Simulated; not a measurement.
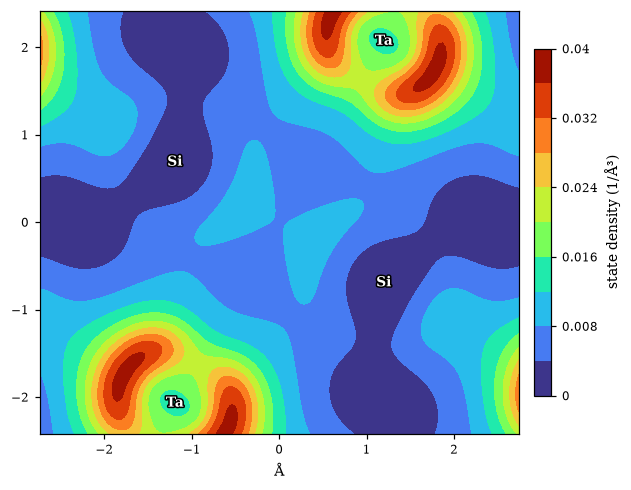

Figure. TaSi2. Density of the Kohn–Sham states from −0.25 to +0.25 eV about the Fermi level (the states at the Fermi level), scaled to one electron a cell: a map on the (001) plane of the conventional cell.

Space group P6_222; not relaxed (largest force 0.8 eV/Å). Spin-orbit coupling, left out here, splits and shifts the levels of such heavy elements, by tenths of an eV up to several eV.

Theory: DFT PBEsol, scalar-relativistic, plane waves, PAW.

In a PAW calculation such maps are meaningful between the atoms, not at the nuclei.

Describe these states.

Löwdin projections on the PAW files' atomic orbitals give Ta 5d (70 %) and Si 3p (25 %).
In space (atomic cells sized by Bader volumes) the density divides as Ta about 55 % and Si about 45 %.

Run times: of two timed runs behind this (inputs of 9 atoms), the shorter took 13 s of wall time and the longer 1.9 min, on 2 threads of Intel Xeon Platinum 8259CL (Skylake/Cascade Lake). The hosts were shared, so the times are rough. The program was a development build.
